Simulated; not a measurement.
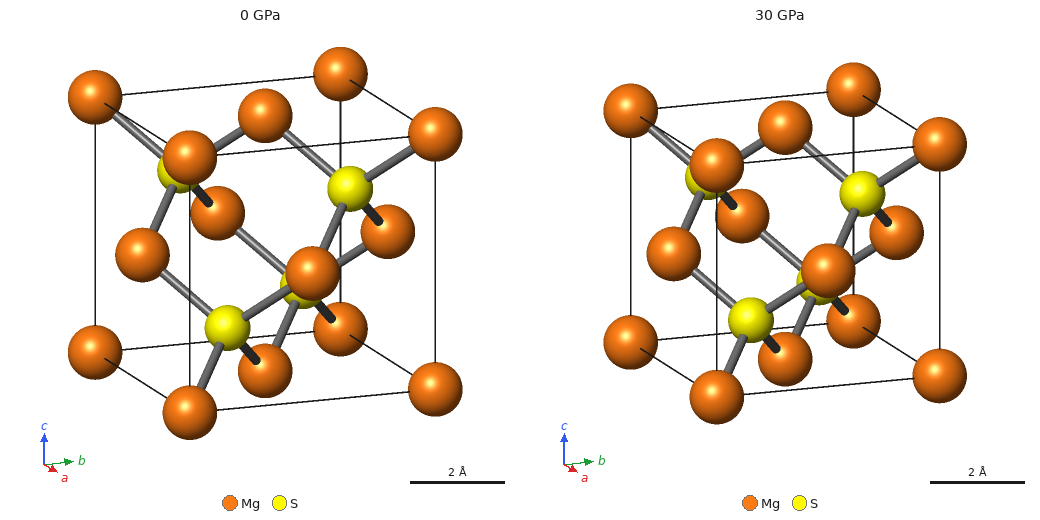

MgS, zinc blende type, space group F-43m (No. 216), relaxed (cell and atoms) under a series of hydrostatic pressures; the conventional cell is drawn at the lowest and the highest, to one scale (sticks follow a distance rule). The start was a structure listed in the Materials Project. It needn't be the stable form of this composition.

Alike in all runs: unnamed code; functional PBEsol; potentials all-electron LAPW, scalar-relativistic; basis error allowed 0.001 eV/atom; k mesh 8 × 8 × 8 on the run's cell of 2 atoms; occupations fermi-dirac, width 0.05 eV; no spin polarisation; no spin-orbit coupling.

| pressure (GPa) | volume (Å³/atom) | a (Å) | gap (eV) |
| --- | --- | --- | --- |
| 0.0 | 22.557 | 5.651 | 3.32 |
| 5.0 | 20.939 | 5.513 | 3.63 |
| 10.0 | ? | ? | ? |
| 20.0 | 18.074 | 5.249 | 3.42 |
| 30.0 | 16.879 | 5.130 | 3.29 |

### What equation of state do the given rows imply, and what volume does it predict for the missing row?

The fit gives V0 = 22.56 Å³/atom, B0 = 58 GPa and B0′ = 4.0, which puts the volume at 10.0 GPa at 19.76 Å³/atom. The run gave volume 19.758 Å³/atom; a 5.407 Å; gap 3.56 eV.

### How does the gap move over the whole range?

It turns on the way: 3.32 eV at the start, 3.63 eV at 5 GPa and 3.29 eV at the end.

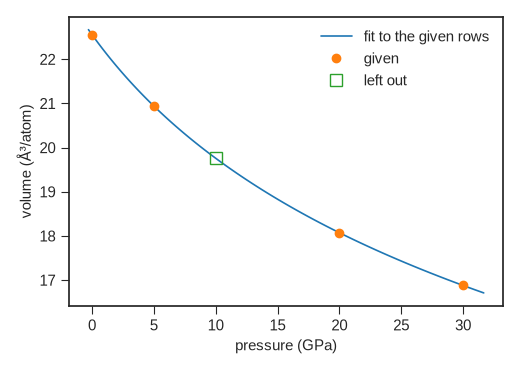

Volume against pressure, with the fit. The structure was kept in its own symmetry, so a change to another phase within this range wouldn't be seen. Gaps are the least found among the computed k-points, which can miss the band edges.

Time and hardware: 5 timed runs behind this (PBEsol cell relaxation; inputs of 2 atoms) needed 12 to 18 s of wall time each (median 16 s), on one thread of Arm Neoverse V2. Launch command: `dft run input.yaml --threads 1 --pin off --max-ram 3072MiB --backend cpu --events-out ev --progress --plain --runs-dir out`. The hosts were shared, so the times are rough. The program was a development build.
